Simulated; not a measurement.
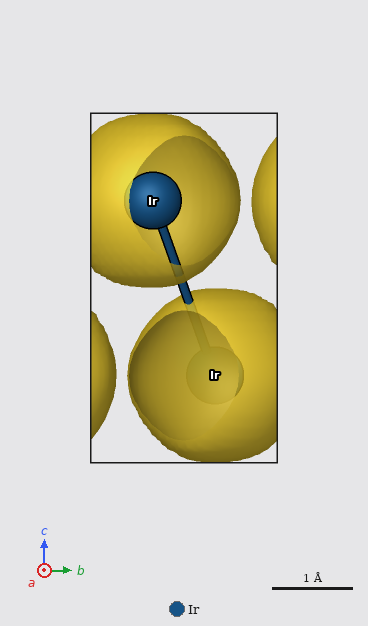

Figure. Ir. Isosurface of the valence electron density at 0.6 e/Å³ (yellow), seen along the a axis. Sticks mark near contacts.

Space group P6₃/mmc; a cell that goes back to a database of computed crystals (as listed there, or changed since), not necessarily the ambient phase; computed pressure about 8 GPa in this cell.

Computed with Kohn-Sham DFT of a periodic cell, PBE0, built-in PAW.

The density is the valence pseudo-density of a PAW calculation; it isn't the true density close to the nuclei.

Q: How is the density connected at this value?

A: At this value the density breaks into separate islands; it holds about 80 % of the electrons treated as valence (semicore included). It bridges none of the near contacts. It is pinched off along the shortest Ir–Ir (2.68 Å) contacts. On the grid the lowest density along these lines, outside the cores, is 0.48 e/Å³ (Ir–Ir, 2.68 Å).

A run of the PBE0 single point behind this (2 atoms in its input) took 6.7 s of wall time on 2 threads of AMD EPYC 9R45 (Zen 5), with a peak memory of 0.75 GiB. The host was shared, so the time is rough. The program was a development build.
